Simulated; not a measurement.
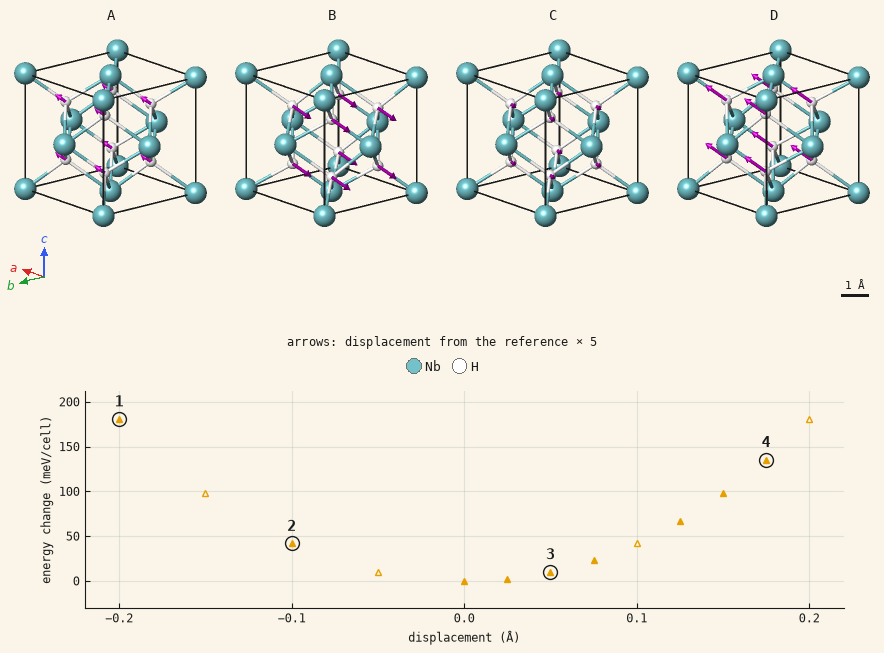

A scan of crystalline NbH$_{2}$ (Fm-3m): the whole H sublattice is shifted rigidly, towards the nearest copy of atom 1 (Nb) at 1.976 Å, all else fixed. The frames are shuffled; the numbered points of the plot belong to them. Hollow markers are points alike by symmetry, not computed again. Style: ball-and-stick. Shown: the conventional cell (4 times the calculation's cell), from a free direction. Purple arrows: displacements from the reference. Lengths and directions refer to the drawn axes.

Level of theory: DFT PBEsol, scalar-relativistic, plane waves, PAW. (plane-wave cutoff 420 eV; k-point mesh 18 × 18 × 18; occupations gaussian; smearing width 0.15 eV; no spin polarisation). Energies (free energies at the smearing named) are counted from the cell as listed in its source, which wasn't relaxed.

### Which frame belongs to which numbered point?

Point 1 is frame D (the displacement −0.20 Å, 181.0 meV/cell); 2 is frame A (the displacement −0.10 Å, 42.0 meV/cell); 3 is frame C (the displacement 0.05 Å, 10.3 meV/cell); 4 is frame B (the displacement 0.175 Å, 135.6 meV/cell). Of the computed points the lowest is at the displacement 0.00 Å, 0.0 meV/cell. The end points stand at 181.0 meV/cell (−0.20 Å) and 181.0 meV/cell (0.20 Å). A fit over the points gives a curvature at zero of about 8.3 eV/Å² per cell. The well is symmetric. At the highest point the shortest interatomic distance is 1.78 Å, against 1.98 Å in the reference. The distortion takes the space group from Fm-3m to R3m.

Run times: 9 of the runs behind this (PBEsol single point; inputs of 3 atoms) took 3.2 to 15 s of wall time each (median 11 s), on one thread of Arm Neoverse V2. Launch command: `dft run input.yaml --threads 1 --pin off --max-ram 2560MiB --backend cpu --events-out ev --progress --plain --runs-dir out`. The hosts were shared, and the program was a development build.
